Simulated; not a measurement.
**Run report: GaGeTe, band-structure calculation**

- system: GaGeTe (R-3m, 6 atoms in the cell)
- method: DFT, PBE, plane waves, PAW, no spin polarisation

The structure derives from a Materials Project entry. The geometry comes from this level: r2scan-rvv10. Figures and captions count atoms from 1; the log counts them from 0 in places.

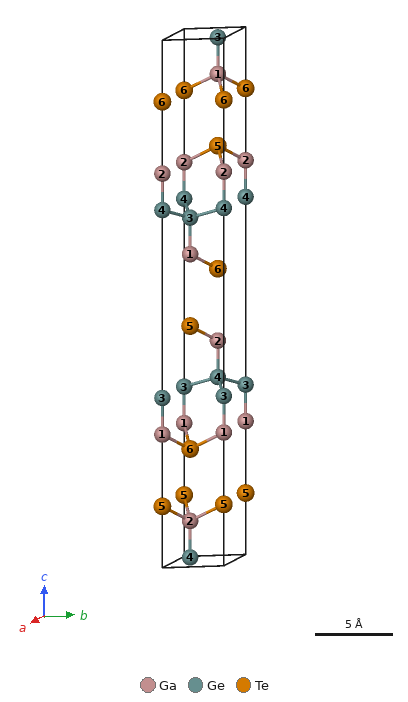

*The structure (ball-and-stick view of the cell 3 times as large as that of the calculation, set on its symmetry axes, seen slightly off an axis; atoms are numbered from 1 in the order of the input).*

Near neighbours in the crystal (not all of them lie inside the picture): Ga has 1 Ge at 2.42 Å and 3 Te at 2.66 Å; Ge has 1 Ga at 2.42 Å and 3 Ge at 2.47 Å; Te has 3 Ga at 2.66 Å.

Input
```yaml
crystal:
  lattice:
    - [2.0270886705, 1.1703401896, 11.6680979941]
    - [-2.0270886705, 1.1703401896, 11.6680979941]
    - [0.0, -2.3406803792, 11.6680979941]
  atoms:
    - { symbol: Ga, position: [0.2527232847, 0.2527232847, 0.2527232847] }
    - { symbol: Ga, position: [0.7472767153, 0.7472767153, 0.7472767153] }
    - { symbol: Ge, position: [0.3219938792, 0.3219938792, 0.3219938792] }
    - { symbol: Ge, position: [0.6780061208, 0.6780061208, 0.6780061208] }
    - { symbol: Te, position: [0.1165251796, 0.1165251796, 0.1165251796] }
    - { symbol: Te, position: [0.8834748204, 0.8834748204, 0.8834748204] }
kpoints:
  mp_grid: { grid: [8, 8, 8] }
  band_path:
    path:
      - [[0.0, 0.0, 0.0], [0.5, 0.5, 0.5], [0.8266262632682, 0.1733737367318, 0.5]]
      - [[0.5, -0.1733737367318, 0.1733737367318], [0.5, -2.207072979785e-17, -1.987682121014e-16], [0.0, 0.0, 0.0], [0.3366868683659, -0.3366868683659, 1.020911119765e-34]]
      - [[0.6633131316341, 2.653753332571e-17, 0.3366868683659], [0.5, 9.721652624712e-17, 0.5], [0.0, 0.0, 0.0]]
    npoints: 10
hamiltonian:
  xc: pbe
scf:
  occupations: { method: fermi_dirac, width: 0.02 }
  n_extra_bands: 5
output:
  forces: true
  stress: true
  eigenvalues: true
```

Hardware: 4 threads of Intel Xeon @ 2.50GHz (Skylake/Cascade Lake), 64 GiB of memory available, shared host.

Run as:
```bash
dft run input.yaml --threads 4 --pin off --max-ram 9216MiB --backend cpu --events-out ev --progress --plain --runs-dir out
```

What the program printed
```
basis.fft_grid_basis auto: the FFT boxes are laid along the combinations [[1, 0, -1], [0, 1, -1], [0, 0, 1]] of the cell's own vectors, 4.054, 4.054 and 11.901 Å long. The dense box has 30×30×80 points. Along the cell's own vectors, as sized, it would have 80×80×80, 7.11 times as many. Of the 12 symmetry operations that the crystal satisfies within crystal.symmetry.tolerance (time reversal apart; of a slab, those that keep its plane) the dense box along the cell's own vectors carries 12, and the one as laid loses 8 of those. basis.fft_grid_basis: typed keeps the cell's own vectors: state it where this run's energies or levels are differenced outside the engine with another run's, or held beside a run that keeps those vectors.
scf.n_extra_bands = 5 over 43 filled bands (N_el = 86.0): the run solves 48 bands
Engine: dft, x86_64-unknown-linux-gnu
Pseudopotentials: kind: paw
Pseudopotential: Ga, paw, valence charge 13, recommended cutoff 420 eV (normal), Ga.paw
Pseudopotential: Ge, paw, valence charge 14, recommended cutoff 420 eV (normal), Ge.paw
Pseudopotential: Te, paw, valence charge 16, recommended cutoff 420 eV (normal), Te.paw
Functional definition: PBE
  parameter kappa = 0.804
  parameter beta = 0.06672455060314922
  exchange = pbe_x(kappa = kappa, mu = beta*pi^2/3)
  correlation = pbe_c(beta = beta)
Crystal: 6 atoms, lattice volume = 166.087 Å³
Basis set: ecut = 420 eV, 3243 PW (Γ), FFT grids on a1−a3, a2−a3, a3, exchange–correlation on 60×60×160 points (8 copies of the dense FFT grid, shifted against one another)
Bands: 48, of which v1, the nominal top of the filled ones, is band 43 counted from 1 (42 counted from 0)
Symmetry: 12 space group operations
Space group: R-3m (ITA 166), of the structure as read, at distance tolerance 5.5e-5 Å
k-points: 65 of 512
Non-local potential: Ga, projectors of the file, l = 0: 2, l = 1: 2, l = 2: 3, l = 3: 1
Non-local potential: Ge, projectors of the file, l = 0: 2, l = 1: 2, l = 2: 3, l = 3: 1
Non-local potential: Te, projectors of the file, l = 0: 2, l = 1: 2, l = 2: 2, l = 3: 2
PAW form: soft (Blöchl's): semilocal exchange-correlation on the pseudo side does not see the compensation charge
PAW one-centre angular grid: Ga, 590 points (default); XC on 64 Gauss nodes
PAW one-centre angular grid: Ge, 590 points (default); XC on 64 Gauss nodes
PAW one-centre angular grid: Te, 590 points (default); XC on 64 Gauss nodes
Initial density: superposition of atomic densities (neutral atoms: chi_scale 0, normalization atom), corrected by the library's trained network
Initial wavefunctions: pseudopotential atomic-orbital guess
Functional: x = pbe(κ = 0.804, μ = 0.2195149727645171), c = pbe(β = 0.06672455060314922)
SCF iter   1: F=—  HF=-30117.322707 eV  |F-HF|=—  |Δ(HF+E_count)|=         —  Δρ=1.93e-3  dr2=1.26e-2  ethr=1.77e-3  ⟨swp⟩=6.9  Hψ=12176  notcnv=0
preconditioner: auto → Resta (q_TF=auto, 2.445 Å⁻¹)  ε∞=3.7  [insulator: Δε(μ)=0.221 eV  Ē_g=11.988 eV  σ=0.020 eV  W_gap=0.99  n_scr=44 (ndim 8)  ℏωp=19.5 eV  f_vac=0.086  D(μ)=0.00/eV (n_scr^D=0)  ε∞_Penn≈3.7]
SCF iter   2: F=—  HF=-30117.316886 eV  |F-HF|=—  |Δ(HF+E_count)|=   5.82e-3  Δρ=1.09e-3  dr2=2.91e-3  ethr=1.46e-5  ⟨swp⟩=2.6  Hψ=5586  notcnv=0  defer=53
SCF iter   3: F=—  HF=-30117.316741 eV  |F-HF|=—  |Δ(HF+E_count)|=   1.45e-4  Δρ=5.13e-4  dr2=4.74e-4  ethr=3.38e-6  ⟨swp⟩=2.0  Hψ=4832  notcnv=0  defer=53
SCF iter   4: F=—  HF=-30117.316585 eV  |F-HF|=—  |Δ(HF+E_count)|=   1.56e-4  Δρ=1.56e-4  dr2=5.66e-5  ethr=5.52e-7  ⟨swp⟩=2.0  Hψ=4562  notcnv=0  defer=53
SCF iter   5: F=—  HF=-30117.316596 eV  |F-HF|=—  |Δ(HF+E_count)|=   1.10e-5  Δρ=7.26e-5  dr2=1.60e-5  ethr=6.58e-8  ⟨swp⟩=2.0  Hψ=5350  notcnv=0  defer=53
SCF iter   6: F=—  HF=-30117.316610 eV  |F-HF|=—  |Δ(HF+E_count)|=   1.44e-5  Δρ=3.21e-5  dr2=1.81e-6  ethr=1.86e-8  ⟨swp⟩=2.0  Hψ=4562  notcnv=0  defer=53
SCF iter   7: F=—  HF=-30117.316612 eV  |F-HF|=—  |Δ(HF+E_count)|=   1.54e-6  Δρ=8.92e-6  dr2=2.11e-7  ethr=2.11e-9  ⟨swp⟩=2.0  Hψ=4562  notcnv=0  defer=53
SCF iter   8: F=-30117.316612 eV  HF=-30117.316612 eV  |F-HF|=8.33e-9  |Δ(HF+E_count)|=   3.54e-7  Δρ=2.65e-6  dr2=1.31e-8  ethr=1.16e-10  ⟨swp⟩=9.3  Hψ=13286  notcnv=0
SCF 1 converged in 8 iterations: F = -30117.316612 eV  dr2 = 1.31e-8
  greatest PAW one-centre occupation: 0.998 electrons in one spin orbital (limit 2), on the Ge atom at site 3 (counted from 0), in its partial waves of l = 2
```

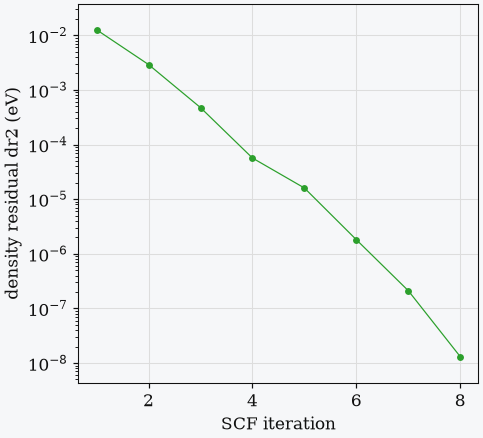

*Convergence of the self-consistent field: density residual dr2 against the SCF iteration.*

The residual falls at every step.

```
NSCF: frozen V_eff on 73 k-points
SCF converged after 8 iterations
Free energy (F): -30117.316612 eV
Harris-Foulkes:  -30117.316612 eV  (|F-HF|=8.33e-9)
Internal energy: -30117.316601 eV  (E = F + TS)
E sigma→0 (E₀):  -30117.316606 eV
Entropy (-TS):   -0.000011 eV (-0.002 meV/atom)
Fermi energy:    7.999803 eV
--- Per-component energies (eV) ---
  E_band       = -1006.932611
  E_kinetic    = 815.202966
  E_local      = -12794.540303  (includes V_loc(G=0)·N_el)
  E_nonlocal   = 1064.957652
  E_hartree    = 6283.349652
  E_xc         = -537.818531
  E_vxc        = -453.193946  (∫ρ·V_xc dr)
  E_paw        = -17340.805958  (= ΣΔE_a)
  E_vpaw       = -2206.061233  (= ΣTr[D̂ρ^β])
  E_aug_tail   = -0.000035  (compensation charges beyond the density's cutoff)
  E_ewald      = -7607.662044
  E_smearing   = -0.000011  (= −TS)
  E_closure    = 0.000000  (closes the sum)
  Σ components = -30117.316612   (vs F -30117.316612, Δ=0.00e0)
--- Forces (eV/Å), atoms counted from 1 ---
  atom   1  Ga     0.00000000     0.00000000     0.00538465
  atom   2  Ga     0.00000000    -0.00000000    -0.00538465
  atom   3  Ge     0.00000000    -0.00000000     0.03523416
  atom   4  Ge     0.00000000     0.00000000    -0.03523416
  atom   5  Te     0.00000000     0.00000000     0.22588236
  atom   6  Te     0.00000000    -0.00000000    -0.22588236
  max |Σ_I F_I| component: 1.11e-16 eV/Å
--- Stress (GPa, compression-positive) ---
        2.566593       0.000000       0.000000
        0.000000       2.566593       0.000000
        0.000000       0.000000       2.815378
  P = ⅓ Tr σ = 2.6495 GPa (26.495 kbar)
--- Band table (eV; the first three rows and the last of 65) ---
  k-point 0: bands = ["-29.2442", "-29.2442", "-29.2441", "-29.2441", "-29.1855", "-29.1855", "-29.1849", "-29.1849", "-29.1658", "-29.1655", "-16.8685", "-16.8685", "-16.8038", "-16.8038", "-16.7562", "-16.7280", "-16.6433", "-16.6433", "-16.6181", "-16.6181", "-7.4704", "-7.4704", "-7.4703", "-7.4703", "-7.4615", "-7.4516", "-7.4086", "-7.4086", "-7.4083", "-7.4083", "-4.9858", "-4.7139", "-3.7365", "0.9382", "2.2411", "5.2262", "6.4758", "6.4758", "6.6845", "6.6850", "6.6850", "7.1219", "7.1219", "8.2810", "9.1724", "9.4335", "10.4508", "10.4508"]
  k-point 1: bands = ["-29.2442", "-29.2441", "-29.2436", "-29.2435", "-29.1857", "-29.1856", "-29.1851", "-29.1849", "-29.1655", "-29.1652", "-16.8736", "-16.8709", "-16.7988", "-16.7944", "-16.7595", "-16.7242", "-16.6537", "-16.6516", "-16.6130", "-16.6103", "-7.4833", "-7.4823", "-7.4673", "-7.4671", "-7.4546", "-7.4462", "-7.4117", "-7.4114", "-7.4089", "-7.4086", "-4.8307", "-4.5677", "-3.5778", "0.9366", "2.3180", "4.6359", "5.2840", "5.4638", "6.1812", "6.3787", "6.3956", "6.8886", "7.0227", "9.2568", "9.6283", "10.0370", "10.2970", "10.8283"]
  k-point 2: bands = ["-29.2441", "-29.2440", "-29.2423", "-29.2422", "-29.1861", "-29.1857", "-29.1856", "-29.1850", "-29.1648", "-29.1645", "-16.8820", "-16.8716", "-16.7961", "-16.7754", "-16.7689", "-16.7103", "-16.6706", "-16.6605", "-16.6112", "-16.6001", "-7.5065", "-7.5054", "-7.4600", "-7.4598", "-7.4461", "-7.4392", "-7.4177", "-7.4173", "-7.4095", "-7.4091", "-4.3982", "-4.1657", "-3.1206", "0.7445", "2.2338", "3.0983", "4.1020", "4.2457", "5.6447", "5.8002", "5.9842", "6.4150", "6.8960", "8.8858", "9.3059", "9.7759", "10.3825", "11.2971"]
  k-point 64: bands = ["-29.2442", "-29.2442", "-29.2441", "-29.2441", "-29.1855", "-29.1855", "-29.1849", "-29.1849", "-29.1658", "-29.1655", "-16.8685", "-16.8685", "-16.8038", "-16.8038", "-16.7562", "-16.7280", "-16.6433", "-16.6433", "-16.6181", "-16.6181", "-7.4704", "-7.4704", "-7.4703", "-7.4703", "-7.4616", "-7.4515", "-7.4086", "-7.4086", "-7.4083", "-7.4083", "-4.9128", "-4.8163", "-3.6919", "0.6995", "2.9333", "4.2084", "6.5551", "6.5551", "6.5770", "6.5770", "7.1538", "7.1538", "7.9137", "8.0860", "8.6603", "9.3963", "10.4719", "10.4719"]
```

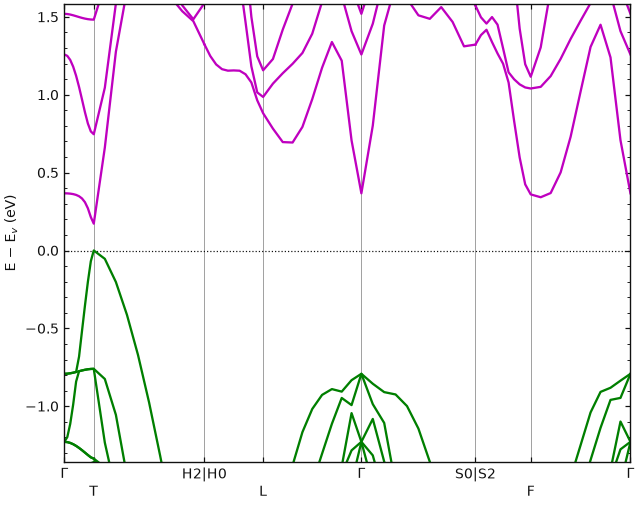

*Band structure along Γ–T–H2|H0–L–Γ–S0|S2–F–Γ, with energies from the valence-band top.*

There is a gap of 0.17 eV on this path, direct, at T.

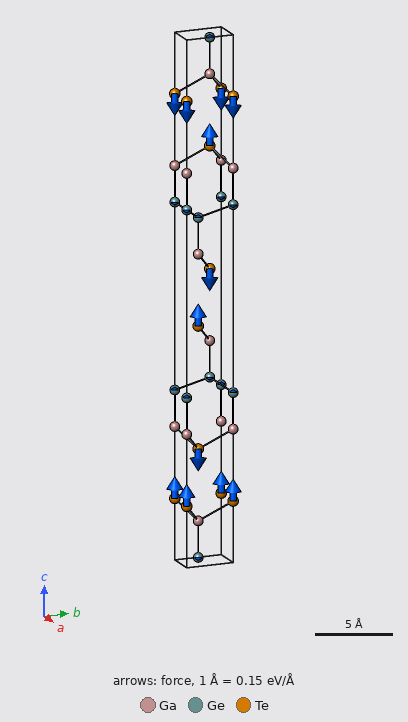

*Forces on the atoms as blue arrows (ball-and-stick view of the cell 3 times as large as that of the calculation, set on its symmetry axes, seen slightly off an axis); the smallest are left out.*

The largest act on Te5, Te6 (0.23 eV/Å). Atoms are counted from 1 in the order of the input and aren't labelled in the picture. The geometry is not a stationary point of this energy.

Key numbers

| quantity | value |
| --- | --- |
| outcome | converged |
| space group (tolerance 0.01 Å) | R-3m (166) |
| electrons treated | 86 |
| free energy | −30117.3166 eV |
| Fermi energy | 8.000 eV |
| band gap | 0.17 eV |
| pressure | 2.65 GPa |
| largest force (length of the vector) | 0.226 eV/Å |
| wall time | 11 s (CPU time 41 s) |
| peak memory | 0.84 GiB |

Spin-orbit coupling is left out, which matters for Te.
